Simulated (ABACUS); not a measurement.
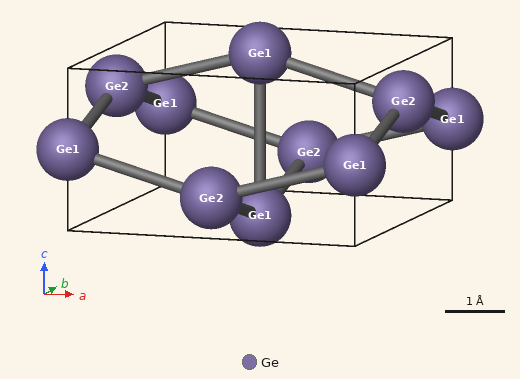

Fig. 1: The input geometry (ball-and-stick view of the cell 2 times as large as that of the calculation, set on its symmetry axes, seen slightly off an axis; atoms are numbered from 1 in the order of the input).

# Run report: Ge, band-structure run (part 1 of 2)

- system: Ge (I4₁/amd, 2 atoms in the cell)
- method: Kohn-Sham DFT of a periodic cell, BP86, SSSP 1.3 efficiency PBE, no spin polarisation (ABACUS 3.10.1)

The structure derives from a Materials Project entry.

### Output
```
ABACUS v3.10.1

               Atomic-orbital Based Ab-initio Computation at UStc

 ------------------------------------------------------------------------------------

 READING GENERAL INFORMATION
                           global_out_dir = OUT.Ge/
                           global_in_card = INPUT
                               pseudo_dir = ./
                              orbital_dir =
                                    DSIZE = 4
                                    GSIZE = 1

 READING UNITCELL INFORMATION
                                    ntype = 1
                  lattice constant (Bohr) = 1.88973
              lattice constant (Angstrom) = 1

 READING ATOM TYPE 1
                               atom label = Ge
                      L=0, number of zeta = 1
                      L=1, number of zeta = 1
                      L=2, number of zeta = 1
             number of atom for this type = 2

                        TOTAL ATOM NUMBER = 2
DIRECT COORDINATES
    atom                   x                   y                   z     mag                  vx                  vy                  vz
taud_Ge1            0.5000000000        0.5000000000        0.0000000000  0.0000        0.0000000000        0.0000000000        0.0000000000
taud_Ge2            0.2500000000        0.7500000000        0.5000000000  0.0000        0.0000000000        0.0000000000        0.0000000000

                          Volume (Bohr^3) = 250.014
                             Volume (A^3) = 37.0481

 Lattice vectors: (Cartesian coordinate: in unit of a_0)
             +3.89984                  +0                  +0
             -2.89838            +2.60924                  +0
            -0.500729            -1.30462            +3.64088
 Reciprocal vectors: (Cartesian coordinate: in unit of 2 pi/a_0)
            +0.256421           +0.284836            +0.13733
                   -0           +0.383253            +0.13733
                   +0                  -0           +0.274659
 The esolver type has been set to : ksdft_pw

                PAO radial cut off (Bohr) = 10

 Read in pseudopotential file is ge_pbe_v1.4.uspp.F.UPF
                     pseudopotential type = US
          exchange-correlation functional = PBE
                 nonlocal core correction = 1
                        valence electrons = 14
                                     lmax = 2
                           number of zeta = 3
                     number of projectors = 6
                           L of projector = 0
                           L of projector = 0
                           L of projector = 1
                           L of projector = 1
                           L of projector = 2
                           L of projector = 2
 XC functional updated to : GGA_X_B88+GGA_C_P86
          exchange-correlation functional = GGA_X_B88+GGA_C_P86
     initial pseudo atomic orbital number = 18

 SETUP THE ELECTRONS NUMBER
            electron number of element Ge = 14
      total electron number of element Ge = 28
            AUTOSET number of electrons:  = 28
                           occupied bands = 14
                                   NBANDS = 24
                                   NLOCAL = 18

%%%%%%%%%%%%%%%%%%%%%%%%%%%%%%%%%%%%%%%%%%%%%%%%%%%%%%%%%%%%%%%%%%%%%%%%%%%%%%%%%%%%%%%%%%%%%%%%%%%%%%%%%%
 Warning: the number of valence electrons in pseudopotential > 4 for Ge: [Ar] 3d10 4s2 4p2
 Pseudopotentials with additional electrons can yield (more) accurate outcomes, but may be less efficient.
 If you're confident that your chosen pseudopotential is appropriate, you can safely ignore this warning.
%%%%%%%%%%%%%%%%%%%%%%%%%%%%%%%%%%%%%%%%%%%%%%%%%%%%%%%%%%%%%%%%%%%%%%%%%%%%%%%%%%%%%%%%%%%%%%%%%%%%%%%%%%

 SETUP THE PLANE WAVE BASIS
 energy cutoff for charge/potential (unit:Ry) = 220
            fft grid for charge/potential = [ 36, 36, 36 ]
                        fft grid division = [ 1, 1, 1 ]
        big fft grid for charge/potential = [ 50, 50, 50 ]
                                     nbxx = 125000
                                     nrxx = 46656

 SETUP PLANE WAVES FOR CHARGE/POTENTIAL
                    number of plane waves = 13769
                         number of sticks = 641

 PARALLEL PW FOR CHARGE/POTENTIAL
     PROC   COLUMNS(POT)             PW
        1            641          13769
 --------------- sum -------------------
        1            641          13769
                            number of |g| = 853
                                  max |g| = 19.8996
                                  min |g| = 0

 energy cutoff for dense charge/potential (unit:Ry) = 440
      fft grid for dense charge/potential = [ 50, 50, 50 ]
                                     nrxx = 125000

 SETUP PLANE WAVES FOR dense CHARGE/POTENTIAL
                    number of plane waves = 38977
                         number of sticks = 1269

 PARALLEL PW FOR dense CHARGE/POTENTIAL
     PROC   COLUMNS(POT)             PW
        1           1269          38977
 --------------- sum -------------------
        1           1269          38977
                            number of |g| = 2888
                                  max |g| = 39.7788
                                  min |g| = 0

----------- Double Check Mixing Parameters Begin ------------
mixing_type: broyden
mixing_beta: 0.7
mixing_gg0: 1
mixing_gg0_min: 0.1
mixing_ndim: 8
----------- Double Check Mixing Parameters End ------------

 LATTICE VECTORS: (CARTESIAN COORDINATE: IN UNIT OF A0)
             +3.89984                  +0                  +0
             -2.89838            +2.60924                  +0
            -0.500729            -1.30462            +3.64088
                       right hand lattice = 1
                                   NORM_A = 3.89984
                                   NORM_B = 3.89984
                                   NORM_C = 3.89984
                           ALPHA (DEGREE) = 97.377
                           BETA  (DEGREE) = 97.377
                           GAMMA (DEGREE) = 138.005

 The lattice vectors have been changed (STRU_SIMPLE.cif)

(for optimal symmetric configuration:)
                             BRAVAIS TYPE = 6
                     BRAVAIS LATTICE NAME = 06. Tetrogonal I (body-centered)
                                    ibrav = 6
                                    IBRAV = 6
                                  BRAVAIS = BODY CENTERED TETROGONAL CELL
                       LATTICE CONSTANT A = 5.14898
                                C/A RATIO = 0.542792
Original cell was already a primitive cell.
                        ROTATION MATRICES = 16
              PURE POINT GROUP OPERATIONS = 8
                   SPACE GROUP OPERATIONS = 16
                                       C2 = 3
                                       C3 = 0
                                       C4 = 0
                                       C6 = 0
                                       S1 = 2
                                       S3 = 0
                                       S4 = 2
                                       S6 = 0
                              POINT GROUP = D_2d
               POINT GROUP IN SPACE GROUP = D_4h

 SETUP K-POINTS
                                    nspin = 1
                   Input type of k points = Monkhorst-Pack(Gamma)
                                   nkstot = 729
                       right hand lattice = 1
(for reciprocal lattice: )
                             BRAVAIS TYPE = 6
                     BRAVAIS LATTICE NAME = 06. Tetrogonal I (body-centered)
                                    ibrav = 6
                       right hand lattice = 1
(for k-lattice: )
                             BRAVAIS TYPE = 6
                     BRAVAIS LATTICE NAME = 06. Tetrogonal I (body-centered)
                                    ibrav = 6
                       right hand lattice = 1
                        ROTATION MATRICES = 16
                               nkstot_ibz = 75
K-POINTS REDUCTION ACCORDING TO SYMMETRY
     IBZ    DIRECT_X    DIRECT_Y    DIRECT_Z  WEIGHT  ibz2bz
       1  0.00000000  0.00000000  0.00000000  0.0014       0
       2 -0.11111111  0.00000000  0.11111111  0.0110       1
       3 -0.22222222  0.00000000  0.22222222  0.0110       2
       4 -0.33333333  0.00000000  0.33333333  0.0110       3
       5 -0.44444444  0.00000000  0.44444444  0.0110       4
       6  0.11111111  0.11111111 -0.22222222  0.0110      10
       7 -0.11111111 -0.22222222  0.33333333  0.0219      11
       8 -0.11111111 -0.33333333  0.44444444  0.0219      12
       9  0.44444444  0.11111111  0.44444444  0.0219      13
      10 -0.11111111  0.44444444 -0.33333333  0.0219      14
      11 -0.33333333  0.11111111  0.22222222  0.0219      15
      12 -0.22222222  0.11111111  0.11111111  0.0219      16
      13 -0.11111111  0.11111111  0.00000000  0.0055      17
      14 -0.22222222 -0.22222222  0.44444444  0.0110      20
      15  0.33333333  0.22222222  0.44444444  0.0219      21
      16  0.44444444  0.22222222  0.33333333  0.0219      22
      17 -0.22222222  0.44444444 -0.22222222  0.0219      23
      18 -0.22222222  0.33333333 -0.11111111  0.0219      24
      19 -0.22222222  0.22222222  0.00000000  0.0055      25
      20  0.33333333  0.33333333  0.33333333  0.0110      30
      21  0.44444444  0.33333333  0.22222222  0.0219      31
      22 -0.44444444  0.33333333  0.11111111  0.0219      32
      23 -0.33333333  0.33333333  0.00000000  0.0055      33
      24  0.44444444  0.44444444  0.11111111  0.0110      40
      25 -0.44444444  0.44444444  0.00000000  0.0055      41
      26 -0.11111111 -0.11111111  0.33333333  0.0110      91
      27 -0.11111111 -0.22222222  0.44444444  0.0219      92
      28  0.44444444  0.11111111  0.33333333  0.0219      93
      29 -0.11111111  0.11111111  0.11111111  0.0055      98
      30  0.22222222  0.22222222  0.44444444  0.0110     101
[... 45 further k points ...]

                               nkstot now = 75
[... K-POINTS DIRECT COORDINATES: 75 rows ...]

           k-point number in this process = 19
       minimum distributed K point number = 18
[... stars of the k points ...]

[... K-POINTS CARTESIAN COORDINATES: 19 rows ...]

[... K-POINTS DIRECT COORDINATES: 19 rows ...]

 SETUP PLANE WAVES FOR WAVE FUNCTIONS
     energy cutoff for wavefunc (unit:Ry) = 55
              fft grid for wave functions = [ 36, 36, 36 ]
                    number of plane waves = 2483
                         number of sticks = 201

 PARALLEL PW FOR WAVE FUNCTIONS
     PROC   COLUMNS(POT)             PW
        1            201           2483
 --------------- sum -------------------
        1            201           2483

 SETUP NONLOCAL PSEUDOPOTENTIALS IN PLANE WAVE BASIS
 Ge non-local projectors:
 projector 1 L=0
 projector 2 L=0
 projector 3 L=1
 projector 4 L=1
 projector 5 L=2
 projector 6 L=2
      TOTAL NUMBER OF NONLOCAL PROJECTORS = 36

 Init Non-Local PseudoPotential table :
 Init Non-Local-Pseudopotential done.

                                     npwx = 1747

 Make real space PAO into reciprocal space.
       max mesh points in Pseudopotential = 695
     dq(describe PAO in reciprocal space) = 0.01
                                    max q = 894

 number of pseudo atomic orbitals for Ge is 3
WARNING: norm of atomic wavefunction # 3 of atomic type Ge is 0.999782, renormalized

 -------------------------------------------
 SELF-CONSISTENT
 -------------------------------------------
                                 init_chg = atomic

 PW ALGORITHM --------------- ION=   1  ELEC=   1--------------------------------

 Notice: Threshold on eigenvalues was too large.
 hsover_error=0.28 > DRHO=0.00737325
 Origin diag ethr = 0.01
 New diag ethr = 2.6333e-05

 Density error is 0.00747998442582
                          Error Threshold = 2.63330376217e-05
----------------------------------------------------------
     Energy           Rydberg                 eV
----------------------------------------------------------
 E_KohnSham     -427.8393872023      -5821.0534947798
 E_Harris       -428.8213557205      -5834.4138618843
 E_Fermi        0.8094032668         11.0124964081
----------------------------------------------------------

 PW ALGORITHM --------------- ION=   1  ELEC=   2--------------------------------

 Density error is 0.000762516068016
                          Error Threshold = 2.67142300922e-05
----------------------------------------------------------
     Energy           Rydberg                 eV
----------------------------------------------------------
 E_KohnSham     -427.8402474769      -5821.0651994155
 E_Harris       -427.6960107990      -5819.1027587359
 E_Fermi        0.8066968167         10.9756732660
----------------------------------------------------------

 PW ALGORITHM --------------- ION=   1  ELEC=   3--------------------------------

 Density error is 5.94213792577e-05
                          Error Threshold = 2.72327167148e-06
----------------------------------------------------------
     Energy           Rydberg                 eV
----------------------------------------------------------
 E_KohnSham     -427.8402903252      -5821.0657823967
 E_Harris       -427.8895707718      -5821.7362772713
 E_Fermi        0.8074739601         10.9862468442
----------------------------------------------------------

 PW ALGORITHM --------------- ION=   1  ELEC=   4--------------------------------

 Density error is 5.11700436678e-07
                          Error Threshold = 2.12219211635e-07
----------------------------------------------------------
     Energy           Rydberg                 eV
----------------------------------------------------------
 E_KohnSham     -427.8402942254      -5821.0658354613
 E_Harris       -427.8328204389      -5820.9641493805
 E_Fermi        0.8075369534         10.9871039120
----------------------------------------------------------

 PW ALGORITHM --------------- ION=   1  ELEC=   5--------------------------------

 Density error is 1.41185892992e-08
                          Error Threshold = 1.82750155956e-09
```
